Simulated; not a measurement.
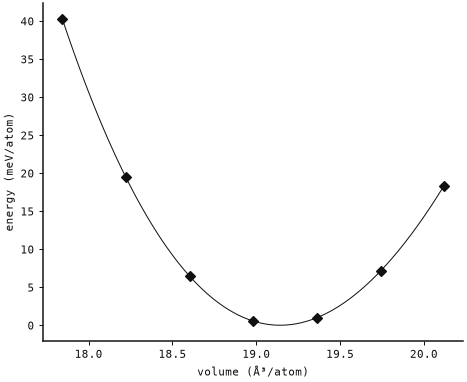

Plotted: energy against volume for MoS₂, space group P-3m1 (No. 164).

Structure:
```cif
data_structure
_symmetry_space_group_name_H-M 'P 1'
_symmetry_Int_Tables_number 1
_cell_length_a 3.2275
_cell_length_b 3.2275
_cell_length_c 6.3125
_cell_angle_alpha 90.000
_cell_angle_beta 90.000
_cell_angle_gamma 120.000
_cell_volume 56.94
loop_
_atom_site_label
_atom_site_type_symbol
_atom_site_fract_x
_atom_site_fract_y
_atom_site_fract_z
_atom_site_occupancy
Mo1 Mo 0.00000 0.00000 0.50000 1
S1 S 0.66667 0.33333 0.74468 1
S2 S 0.33333 0.66667 0.25532 1
```

Calculation: plane-wave DFT, no spin polarisation; energies at scaled volumes of the given cell, shape and fractions fixed, counted from the fit's minimum, third-order Birch-Murnaghan fit. Level: PBE.

- k mesh: 9×9×4
- occupations: Fermi–Dirac
- smearing width: 0.05 eV
- potentials: built-in PAW earlier set
- wave cutoff: 510 eV
- density cutoff: 2550 eV

From this curve and the settings, what does the calculation give for the pressure at the same points?

The pressure falls from 10.59 GPa at volume 17.84 Å³/atom to −5.75 GPa at 20.12 Å³/atom, and changes sign near 19.15 Å³/atom.

```
volume (Å³/atom)  pressure (GPa)
           17.84           10.59
           18.22            7.08
           18.60            3.94
           18.98            1.11
           19.36           -1.43
           19.74           -3.71
           20.12           -5.75
```

Note: the atomic fractions, and in a volume scan the shape, are frozen while scaling, which makes layered, chain and framework solids too stiff.

Cost: the PBE equation of state behind this (3 atoms in its input) took 15 s on 2 threads of Arm Neoverse V2. The host was shared, so the time is rough. The program was a development build.
